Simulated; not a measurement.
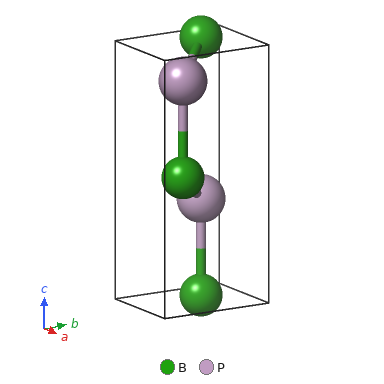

System: BP, space group P6_3mc (No. 186). The picture shows the cell.

Structure:
```yaml
crystal:
  lattice:
    - [3.19974, 0.00000, 0.00000]
    - [-1.59987, 2.77106, 0.00000]
    - [0.00000, 0.00000, 5.30562]
  atoms:
    - { symbol: B, position: [0.66667, 0.33333, 0.50038] }
    - { symbol: B, position: [0.33333, 0.66667, 0.00038] }
    - { symbol: P, position: [0.66667, 0.33333, 0.87462] }
    - { symbol: P, position: [0.33333, 0.66667, 0.37462] }
```

Calculation: energy, stress and cell of a relaxed crystal along a series of strains, atoms and what the cell freedom names relaxed within the symmetry; stress is positive in compression; plane waves with PAW datasets, Γ-centred k mesh; energies extrapolated to zero smearing. Level: PBE, no spin polarisation.

- wave cutoff: 420 eV
- k mesh: 12×12×6
- occupations: Gaussian
- smearing width: 0.02 eV
- strain kind: stretch along c with a and b held
- cell freedom: cell held, only c stretched

Describe the result: the energy change, stress zz and band gap against strain. The strain takes the values −3, −2, −1, 0, 1, 2, 3 %.

The energy rises on both sides of the starting structure, which is therefore the lowest of these points. The energy change is 15.76 meV/atom at strain −3 % and 13.92 meV/atom at 3 %; the lowest computed point is at strain 0 % (0.00 meV/atom), and no other minimum shows. The stress zz falls from 14.75 GPa at strain −3 % to −12.23 GPa at 3 %, and changes sign near 0 %. The band gap stays open and runs from 0.960 eV at strain −3 % to 1.110 eV at 3 %.

```tsv
strain (%)	energy change (meV/atom)	stress zz (GPa)	band gap (eV)
-3	15.76	14.75	0.960
-2	6.86	9.55	1.041
-1	1.68	4.63	1.075
0	0.00	0.00	1.076
1	1.62	-4.35	1.082
2	6.33	-8.43	1.093
3	13.92	-12.23	1.110
```

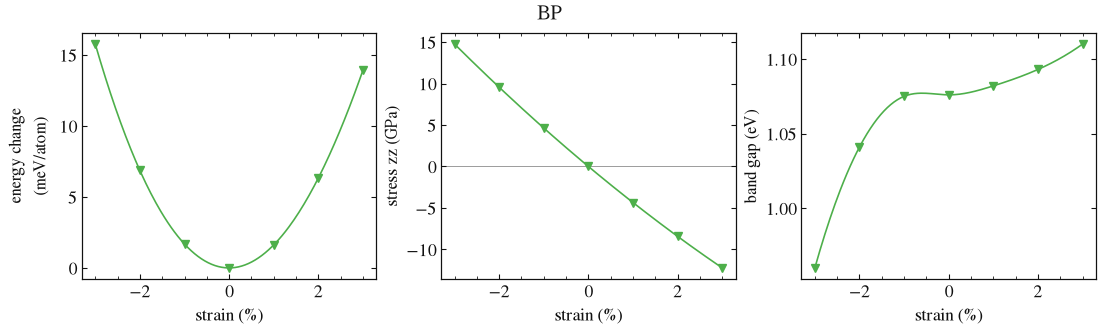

Keep in mind: a crossing between the sampled k points may be missed.

Wall times with 4 atoms in the input: PBE single point, 5.4 s on one thread of Arm Neoverse V1; PBE relaxation (6 runs), 10 to 15 s each on one thread of Intel Xeon Platinum 8488C (Sapphire Rapids). Launch command: `dft run input.yaml --threads 1 --pin off --max-ram 2560MiB --backend cpu --events-out ev --progress --plain --runs-dir out`. Each time covers all that its run computed. The hosts were shared, and the program was a development build.
